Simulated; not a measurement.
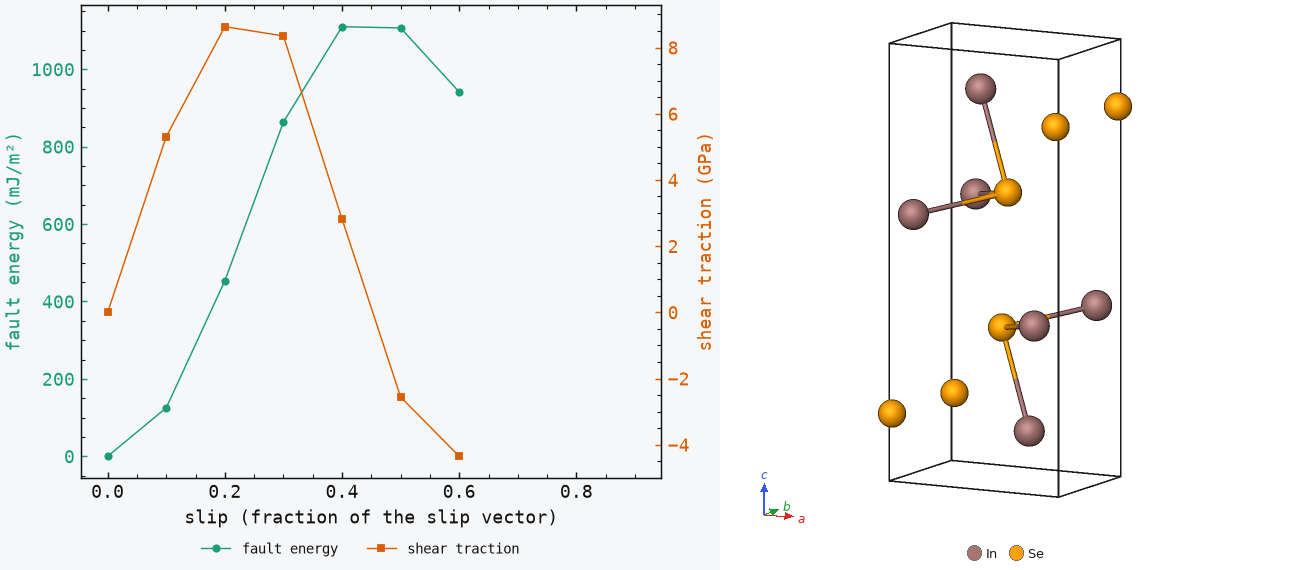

The plot gives the computed fault energy and shear traction against slip for InSe, space group C2/m (No. 12). The cell is drawn beside the plot.

The given structure:
```
CELL_PARAMETERS angstrom
1.60512 0.00000 -4.27209
0.00000 4.11055 0.00000
10.14473 0.00000 4.26150
ATOMIC_POSITIONS crystal
In 0.85675 0.00000 0.38580
In 0.35675 0.50000 0.88580
In 0.14325 0.00000 0.61420
In 0.64325 0.50000 0.11420
Se 0.01723 0.00000 0.15472
Se 0.51723 0.50000 0.65472
Se 0.98277 0.00000 0.84528
Se 0.48277 0.50000 0.34528
```

How it was computed, with an electronic-structure code: rigid slide of a crystal across a plane by tilting cell vector c, one fault a cell, unrelaxed, by plane-wave density functional theory with PAW datasets, free energies less that of the undisturbed cell; scalar-relativistic. Level: PBEsol, no spin polarisation.

- wave cutoff: 420 eV
- k mesh: 6×7×3
- occupations: Gaussian
- smearing width: 0.05 eV
- k shift: (0, 0, 0) (mesh steps)
- start: relaxed
- height of the cut: 0 (fraction of cell vector c)
- slip vector: (1, 0) (multiples of cell vectors a and b)

The points at slip 0.7, 0.8 and 0.9 are left out of the plot. What values does the calculation give there?

```csv
slip (fraction of the slip vector),fault energy (mJ/m²),shear traction (GPa)
0.7,709.6,-5.92
0.8,409.4,-6.96
0.9,121.9,-5.00
```

Caveats: gap closes along the scan on a mesh chosen for the insulator; odd k mesh can miss points on the zone edge.

Run times: 10 of the runs behind this (PBEsol single point; inputs of 8 atoms) took 19 to 25 s of wall time each (median 22 s), on 2 threads of Arm Neoverse V1. Launch command: `dft run input.yaml --threads 2 --pin off --max-ram 5120MiB --backend cpu --events-out ev --progress --plain --runs-dir out`. The hosts were shared, and the program was a development build.
